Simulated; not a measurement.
# Band-structure calculation, with input and output: GeS$_{2}$

- system: GeS$_{2}$ (P4₂/nmc, 6 atoms in the cell)
- method: DFT, r2SCAN, plane waves, PAW, no spin polarisation

The structure derives from a Materials Project entry. The geometry comes from this level: r2scan-rvv10 (a point of a series of strains).

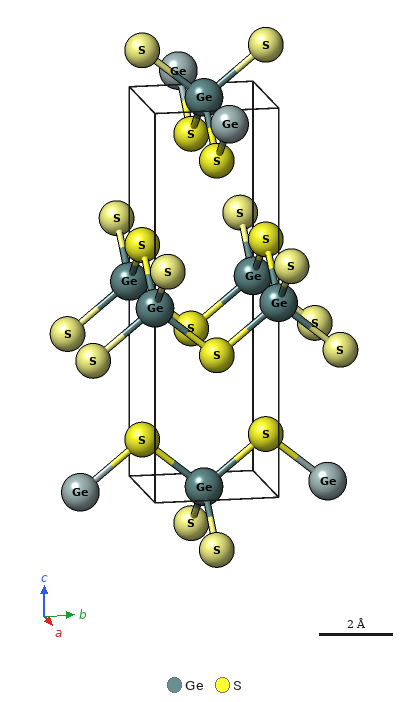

Fig. 1: The structure as given in the input (ball-and-stick view of the cell of the calculation, seen slightly off an axis; neighbours outside the cell are drawn fainter). An atom can appear more than once, as a periodic image.

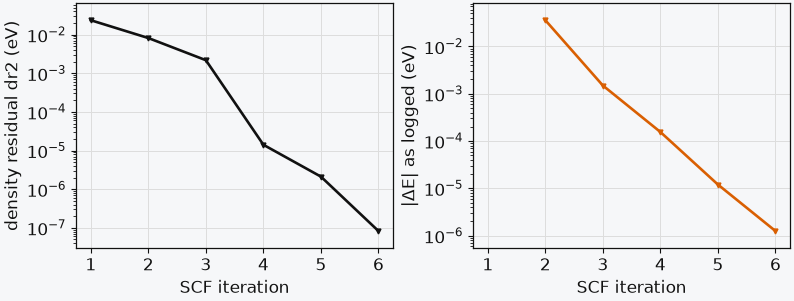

Fig. 2: Convergence of the self-consistent field: density residual dr2 and size of the energy change against the SCF iteration. The residual falls at every step.

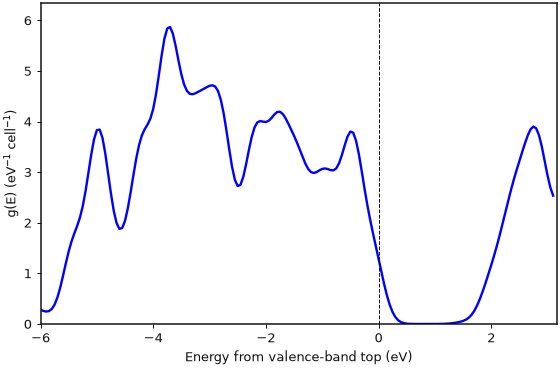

Fig. 3: Density of states (the curve is built from the levels of the k mesh with Gaussians 0.4 eV wide, which also blur the band edges), with energies from the valence-band top. There is a gap of 1.54 eV on the k-point mesh. Small ripples come from the finite k-point mesh.

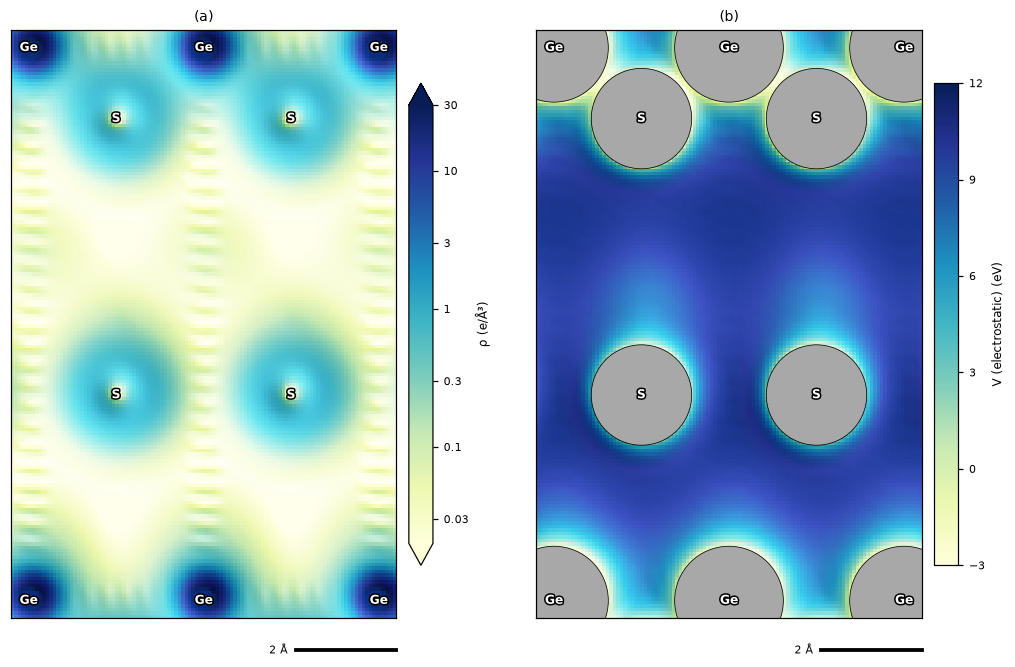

Fig. 4: (a) valence electron density; (b) electrostatic potential (local pseudopotential plus Hartree) felt by an electron on the (100) plane of the conventional cell. Grey discs, where drawn, cover atomic cores. Atoms in the plane: Ge and S. Ge–S (2.24 Å): the density is about 0.72 e/Å³ at the midpoint. The density dies away to nearly zero in the voids. Outside the cores the potential energy rises away from the atoms and is highest about 1.8 Å from the nearest atoms; outside the discs it spans about 14 eV, and its zero is arbitrary. In a PAW calculation such maps are meaningful between the atoms, not at the nuclei.

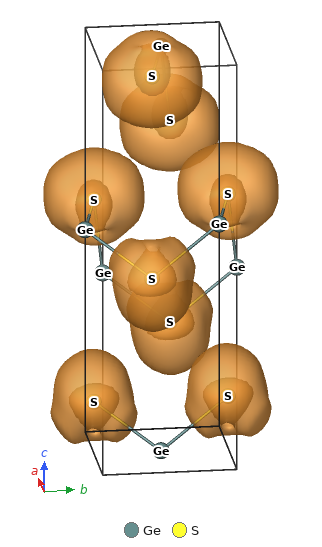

Fig. 5: Isosurface of the electron localisation function at 0.7 (orange), seen at an oblique angle. Only the valence region is drawn (cores and ρ < 0.01 e/Å³ removed). Sticks mark near contacts. The outline is the cell set on symmetry axes. Along the contacts the grid gives the following. Ge–S (2.24 Å): the ELF is about 0.75 at the midpoint.

The input that produced these results follows, with the program's output.

The input:
```yaml
crystal:
  lattice:
    - [3.4779755604, 0.0, 0.0]
    - [0.0, 3.4779755604, 0.0]
    - [0.0, 0.0, 10.9847182642]
  atoms:
    - { symbol: Ge, position: [0.0, 0.0, 0.5] }
    - { symbol: Ge, position: [0.5, 0.5, 0.0] }
    - { symbol: S, position: [0.0, 0.5, 0.8719154701] }
    - { symbol: S, position: [0.0, 0.5, 0.3719154701] }
    - { symbol: S, position: [0.5, 0.0, 0.6280845299] }
    - { symbol: S, position: [0.5, 0.0, 0.1280845299] }
kpoints:
  mp_grid: { grid: [8, 8, 2] }
  band_path:
    path:
      - [0.0, 0.0, 0.0]
      - [0.0, 0.5, 0.0]
      - [0.5, 0.5, 0.0]
      - [0.0, 0.0, 0.5]
      - [0.0, 0.5, 0.5]
      - [0.5, 0.5, 0.5]
      - [0.0, 0.411458, 0.0]
    npoints: 1
hamiltonian:
  xc: r2scan
scf:
  occupations: { method: fixed }
  n_extra_bands: 5
output:
  forces: true
  stress: true
  eigenvalues: true
  write_density: true
  write_potential: true
  elf: true
  volumetric_format: npy
```

Command:
```bash
dft run input.yaml --threads 4 --pin off --max-ram 4608MiB --backend cpu --events-out ev --progress --plain --runs-dir out
```

What the program printed:
```
scf.n_extra_bands = 5 over 26 filled bands (N_el = 52.0): the run solves 31 bands
Engine: dft, x86_64-unknown-linux-gnu
Pseudopotentials: kind: paw
Pseudopotential: Ge, paw, valence charge 14, recommended cutoff 500 eV (meta_gga), Ge.paw
Pseudopotential: S, paw, valence charge 6, recommended cutoff 500 eV (meta_gga), S.paw
Functional definition: r2SCAN
  parameter k0 = 0.174
  parameter k1 = 0.065
  parameter a1 = 4.9479
  exchange = r2scan_x(k0 = k0, k1 = k1, a1 = a1)
  correlation = r2scan_c
Crystal: 6 atoms, lattice volume = 132.875 Å³
Basis set: ecut = 500 eV, 3361 PW (Γ), exchange–correlation on 108×108×324 points (64 copies of the dense FFT grid, shifted against one another)
Bands: 31, of which v1, the nominal top of the filled ones, is band 26 counted from 1 (25 counted from 0)
Symmetry: 16 space group operations
Space group: P42/nmc (ITA 137), of the structure as read, at distance tolerance 5.1e-5 Å
k-points: 30 of 128
Non-local potential: Ge, projectors of the file, l = 0: 2, l = 1: 2, l = 2: 3, l = 3: 1
Non-local potential: S, projectors of the file, l = 0: 2, l = 1: 2, l = 2: 2
PAW form: soft (Blöchl's): semilocal exchange-correlation on the pseudo side does not see the compensation charge
PAW frozen core: Ge, regenerated for the run's functional (the file was generated under x = pbe(κ = 0.804, μ = 0.2195149727645171), c = pbe(β = 0.06672455060314922))
PAW frozen core: S, regenerated for the run's functional (the file was generated under x = pbe(κ = 0.804, μ = 0.2195149727645171), c = pbe(β = 0.06672455060314922))
PAW one-centre angular grid: Ge, 590 points (default); XC on 160 Gauss nodes
PAW one-centre angular grid: S, 302 points (default); XC on 160 Gauss nodes
Initial density: superposition of atomic densities (neutral atoms: chi_scale 0, normalization atom), corrected by the library's trained network
Initial wavefunctions: pseudopotential atomic-orbital guess
Functional: x = r2scan, c = r2scan; τ floored in thin density (d = 2e-4 eV/Å³)
SCF iter   1: F=—  HF=-12231.190051 eV  |F-HF|=—  |Δ(HF+E_count)|=         —  Δρ=6.13e-3  dr2=2.36e-2  dr2_τ=5.25e-2  ethr=1.77e-3  ⟨swp⟩=5.0  Hψ=3519  notcnv=0  defer=87
preconditioner: auto → Resta (q_TF=auto, 2.333 Å⁻¹)  ε∞=4.3  [insulator: Δε(μ)=1.494 eV  Ē_g=9.958 eV  n_scr=28 (ndim 8)  ℏωp=18.2 eV  f_vac=0.011  ε∞_Penn≈4.3]
SCF iter   2: F=—  HF=-12231.225846 eV  |F-HF|=—  |Δ(HF+E_count)|=   3.58e-2  Δρ=2.85e-3  dr2=8.17e-3  dr2_τ=1.71e-4  ethr=4.53e-5  ⟨swp⟩=2.6  Hψ=2036  notcnv=0  defer=90
SCF iter   3: F=—  HF=-12231.224353 eV  |F-HF|=—  |Δ(HF+E_count)|=   1.49e-3  Δρ=1.60e-3  dr2=2.18e-3  dr2_τ=2.65e-5  ethr=1.57e-5  ⟨swp⟩=3.0  Hψ=1740  notcnv=0  defer=90
SCF iter   4: F=—  HF=-12231.224198 eV  |F-HF|=—  |Δ(HF+E_count)|=   1.55e-4  Δρ=1.09e-4  dr2=1.41e-5  dr2_τ=1.38e-6  ethr=4.20e-6  ⟨swp⟩=2.0  Hψ=1267  notcnv=0  defer=90
SCF iter   5: F=—  HF=-12231.224210 eV  |F-HF|=—  |Δ(HF+E_count)|=   1.20e-5  Δρ=3.52e-5  dr2=2.11e-6  dr2_τ=7.87e-8  ethr=2.70e-8  ⟨swp⟩=2.0  Hψ=1668  notcnv=0  defer=66
SCF iter   6: F=-12231.224211 eV  HF=-12231.224211 eV  |F-HF|=5.85e-8  |Δ(HF+E_count)|=   1.25e-6  Δρ=7.99e-6  dr2=8.25e-8  dr2_τ=7.93e-9  ethr=1.92e-10  ⟨swp⟩=13.1  Hψ=7550  notcnv=0
SCF 1 converged in 6 iterations: F = -12231.224211 eV  dr2 = 8.25e-8
  greatest PAW one-centre occupation: 0.998 electrons in one spin orbital (limit 2), on the Ge atom at site 1 (counted from 0), in its partial waves of l = 2
NSCF: frozen V_eff on 7 k-points
SCF converged after 6 iterations
Free energy (F): -12231.224211 eV
Harris-Foulkes:  -12231.224211 eV  (|F-HF|=5.85e-8)
Internal energy: -12231.224211 eV  (E = F + TS)
E sigma→0 (E₀):  -12231.224211 eV
Fermi energy:    5.385894 eV
--- Per-component energies (eV) ---
  E_band       = -430.433587
  E_kinetic    = 645.835083
  E_local      = -6420.095118  (includes V_loc(G=0)·N_el)
  E_nonlocal   = 958.908197
  E_hartree    = 2774.733722
  E_xc         = -502.809059
  E_vxc        = -510.829981  (∫ρ·V_xc dr)
  E_paw        = -6510.777006  (= ΣΔE_a)
  E_vpaw       = -679.124010  (= ΣTr[D̂ρ^β])
  E_aug_tail   = 0.000032  (compensation charges beyond the density's cutoff)
  E_vtau       = 25.402658  (kinetic-family band-sum trace: ∫τ·v_τ [+ j·A + Jᵃ·Aᵃ] dr)
  E_ewald      = -3174.409462
  E_core_change = -2.610599  (= ΣΔE_core)
  E_smearing   = -0.000000  (= −TS)
  E_closure    = 0.000000  (closes the sum)
  Σ components = -12231.224211   (vs F -12231.224211, Δ=0.00e0)
--- Forces (eV/Å), atoms counted from 1 ---
  atom   1  Ge     0.00000000    -0.00000000     0.00000000
  atom   2  Ge     0.00000000     0.00000000     0.00000000
  atom   3  S     -0.00000000     0.00000000     0.04623738
  atom   4  S      0.00000000     0.00000000     0.04623738
  atom   5  S     -0.00000000     0.00000000    -0.04623738
  atom   6  S      0.00000000     0.00000000    -0.04623738
  max |Σ_I F_I| component: 6.94e-17 eV/Å
--- Stress (GPa, compression-positive) ---
        0.761374       0.000000       0.000000
        0.000000       0.761374       0.000000
        0.000000       0.000000       0.793193
  P = ⅓ Tr σ = 0.7720 GPa (7.720 kbar)
--- Band table (eV; the first three rows and the last of 30) ---
  k-point 0: bands = ["-20.3795", "-20.3794", "-20.3644", "-20.3644", "-20.3644", "-20.3644", "-20.3335", "-20.3335", "-20.2882", "-20.2882", "-10.1544", "-9.9502", "-8.1220", "-7.6613", "-1.4040", "-0.1743", "2.0176", "2.0176", "2.2045", "2.2045", "2.3560", "4.3056", "4.7137", "4.7137", "5.1742", "5.1742", "6.9218", "7.5565", "7.9139", "7.9347", "11.3388"]
  k-point 1: bands = ["-20.3795", "-20.3795", "-20.3644", "-20.3644", "-20.3644", "-20.3644", "-20.3335", "-20.3335", "-20.2882", "-20.2882", "-10.0608", "-10.0608", "-7.8887", "-7.8887", "-0.8793", "-0.8793", "2.0410", "2.0410", "2.1754", "2.1754", "3.3299", "3.3299", "4.7958", "4.7958", "5.0896", "5.0896", "7.5333", "7.5333", "7.7330", "7.7330", "11.5607"]
  k-point 2: bands = ["-20.3782", "-20.3782", "-20.3650", "-20.3650", "-20.3643", "-20.3643", "-20.3323", "-20.3323", "-20.2893", "-20.2893", "-10.0170", "-9.8179", "-8.0528", "-7.6219", "-1.4247", "-0.5393", "1.2511", "1.5734", "2.0958", "2.2735", "2.5532", "3.9635", "4.4580", "4.6268", "4.7826", "5.2143", "7.3460", "7.7789", "8.7124", "8.8018", "11.1783"]
  k-point 29: bands = ["-20.3859", "-20.3859", "-20.3859", "-20.3859", "-20.3197", "-20.3197", "-20.3195", "-20.3195", "-20.3047", "-20.3047", "-7.2471", "-7.2471", "-7.2471", "-7.2471", "-4.3453", "-4.3453", "-0.0994", "-0.0994", "1.9893", "1.9893", "1.9893", "1.9893", "2.3392", "2.3392", "3.4445", "3.4445", "7.8160", "7.8160", "8.9515", "8.9515", "8.9515"]
```

File rho_z.tsv:
```
# z_ang	rho[e/angstrom^3]
# format = dft-planar-average/11
# lattice	3.477975560	0.000000000	0.000000000
# lattice	0.000000000	3.477975560	0.000000000
# lattice	0.000000000	0.000000000	10.984718264
# sites	6
# site	32	0.000000000	0.000000000	5.492359132
# site	32	1.738987780	1.738987780	0.000000000
# site	16	0.000000000	1.738987780	9.577745789
# site	16	0.000000000	1.738987780	4.085386657
# site	16	1.738987780	0.000000000	6.899331607
# site	16	1.738987780	0.000000000	1.406972475
0.000000	1.587069e0
0.135614	1.347669e0
0.271228	8.786107e-1
0.406841	5.353658e-1
0.542455	3.874512e-1
0.678069	3.488366e-1
0.813683	3.500017e-1
0.949297	3.583302e-1
1.084910	3.580657e-1
1.220524	3.474522e-1
1.356138	3.331550e-1
1.491752	3.211908e-1
1.627366	3.102110e-1
1.762979	2.920354e-1
1.898593	2.595971e-1
2.034207	2.141379e-1
2.169821	1.646112e-1
2.305435	1.209486e-1
2.441049	8.875736e-2
2.576662	6.901521e-2
2.712276	6.082613e-2
2.847890	6.353507e-2
2.983504	7.737697e-2
3.119118	1.032762e-1
3.254731	1.415682e-1
3.390345	1.891991e-1
3.525959	2.380496e-1
3.661573	2.777543e-1
3.797187	3.026024e-1
3.932800	3.160017e-1
4.068414	3.267501e-1
4.204028	3.402755e-1
4.339642	3.537192e-1
4.475256	3.596930e-1
4.610869	3.545714e-1
4.746483	3.470300e-1
4.882097	3.599637e-1
5.017711	4.416376e-1
5.153325	6.801801e-1
5.288938	1.114452e0
5.424552	1.522091e0
5.560166	1.522091e0
5.695780	1.114452e0
5.831394	6.801801e-1
5.967007	4.416376e-1
6.102621	3.599637e-1
6.238235	3.470300e-1
6.373849	3.545714e-1
6.509463	3.596930e-1
6.645076	3.537192e-1
6.780690	3.402755e-1
6.916304	3.267501e-1
7.051918	3.160017e-1
7.187532	3.026024e-1
7.323146	2.777543e-1
7.458759	2.380496e-1
7.594373	1.891991e-1
7.729987	1.415682e-1
7.865601	1.032762e-1
8.001215	7.737697e-2
8.136828	6.353507e-2
8.272442	6.082613e-2
8.408056	6.901521e-2
8.543670	8.875736e-2
8.679284	1.209486e-1
8.814897	1.646112e-1
8.950511	2.141379e-1
9.086125	2.595971e-1
9.221739	2.920354e-1
9.357353	3.102110e-1
9.492966	3.211908e-1
9.628580	3.331550e-1
9.764194	3.474522e-1
9.899808	3.580657e-1
10.035422	3.583302e-1
10.171035	3.500017e-1
10.306649	3.488366e-1
10.442263	3.874512e-1
10.577877	5.353658e-1
10.713491	8.786107e-1
10.849104	1.347669e0
```

File v_z.tsv:
```
# z_ang	v_es[eV]	v_tot[eV]
# format = dft-planar-average/11
# xc	r2scan
# density_cutoff_ev	2000
# datasets	Ge=:simpson_from_first_knot:soft:shift=0	S=:simpson_from_first_knot:soft:shift=0
# lattice	3.477975560	0.000000000	0.000000000
# lattice	0.000000000	3.477975560	0.000000000
# lattice	0.000000000	0.000000000	10.984718264
# sites	6
# site	32	0.000000000	0.000000000	5.492359132
# site	32	1.738987780	1.738987780	0.000000000
# site	16	0.000000000	1.738987780	9.577745789
# site	16	0.000000000	1.738987780	4.085386657
# site	16	1.738987780	0.000000000	6.899331607
# site	16	1.738987780	0.000000000	1.406972475
0.000000	-8.691653e-1	-1.142316e1
0.135614	-6.740950e-1	-1.121491e1
0.271228	-1.428179e-1	-1.075737e1
0.406841	5.736015e-1	-1.011660e1
0.542455	1.237921e0	-9.552278e0
0.678069	1.583524e0	-9.397304e0
0.813683	1.552966e0	-9.524266e0
0.949297	1.288803e0	-9.853415e0
1.084910	1.056531e0	-1.011235e1
1.220524	1.057169e0	-1.015651e1
1.356138	1.253573e0	-9.862247e0
1.491752	1.605065e0	-9.253757e0
1.627366	2.165041e0	-8.262358e0
1.762979	3.076946e0	-6.813093e0
1.898593	4.480559e0	-4.861619e0
2.034207	6.248079e0	-2.449535e0
2.169821	7.929555e0	-7.520907e-2
2.305435	9.130211e0	1.818575e0
2.441049	9.833754e0	3.245472e0
2.576662	1.022130e1	4.192113e0
2.712276	1.037547e1	4.590476e0
2.847890	1.032538e1	4.458851e0
2.983504	1.005912e1	3.786262e0
3.119118	9.532253e0	2.585359e0
3.254731	8.600412e0	9.378878e-1
3.390345	7.131282e0	-1.218885e0
3.525959	5.342345e0	-3.690653e0
3.661573	3.715994e0	-5.907277e0
3.797187	2.565430e0	-7.593679e0
3.932800	1.852149e0	-8.816092e0
4.068414	1.408529e0	-9.594774e0
4.204028	1.135955e0	-1.005502e1
4.339642	1.026480e0	-1.016804e1
4.475256	1.150123e0	-1.000579e1
4.610869	1.436116e0	-9.677410e0
4.746483	1.609210e0	-9.429617e0
4.882097	1.460875e0	-9.429030e0
5.017711	9.309187e-1	-9.790862e0
5.153325	2.046726e-1	-1.045761e1
5.288938	-4.428988e-1	-1.100685e1
5.424552	-8.195853e-1	-1.136610e1
5.560166	-8.195853e-1	-1.136610e1
5.695780	-4.428988e-1	-1.100685e1
5.831394	2.046726e-1	-1.045761e1
5.967007	9.309187e-1	-9.790862e0
6.102621	1.460875e0	-9.429030e0
6.238235	1.609210e0	-9.429617e0
6.373849	1.436116e0	-9.677410e0
6.509463	1.150123e0	-1.000579e1
6.645076	1.026480e0	-1.016804e1
6.780690	1.135955e0	-1.005502e1
6.916304	1.408529e0	-9.594774e0
7.051918	1.852149e0	-8.816092e0
7.187532	2.565430e0	-7.593679e0
7.323146	3.715994e0	-5.907277e0
7.458759	5.342345e0	-3.690653e0
7.594373	7.131282e0	-1.218885e0
7.729987	8.600412e0	9.378878e-1
7.865601	9.532253e0	2.585359e0
8.001215	1.005912e1	3.786262e0
8.136828	1.032538e1	4.458851e0
8.272442	1.037547e1	4.590476e0
8.408056	1.022130e1	4.192113e0
8.543670	9.833754e0	3.245472e0
8.679284	9.130211e0	1.818575e0
8.814897	7.929555e0	-7.520907e-2
8.950511	6.248079e0	-2.449535e0
9.086125	4.480559e0	-4.861619e0
9.221739	3.076946e0	-6.813093e0
9.357353	2.165041e0	-8.262358e0
9.492966	1.605065e0	-9.253757e0
9.628580	1.253573e0	-9.862247e0
9.764194	1.057169e0	-1.015651e1
9.899808	1.056531e0	-1.011235e1
10.035422	1.288803e0	-9.853415e0
10.171035	1.552966e0	-9.524266e0
10.306649	1.583524e0	-9.397304e0
10.442263	1.237921e0	-9.552278e0
10.577877	5.736015e-1	-1.011660e1
10.713491	-1.428179e-1	-1.075737e1
10.849104	-6.740950e-1	-1.121491e1
```

Key numbers:

- outcome: converged
- space group (tolerance 0.01 Å): P4₂/nmc (137)
- electrons treated: 52
- free energy: −12231.2242 eV
- Fermi energy: 5.386 eV
- gap on the k-point mesh: 1.54 eV
- pressure: 0.77 GPa
- largest force (length of the vector): 0.046 eV/Å
- hardware: 4 threads of Intel Xeon (Emerald Rapids), 192 GiB of memory available, shared host
- wall time: 3.9 s (CPU time 14 s)
- peak memory: 0.8 GiB
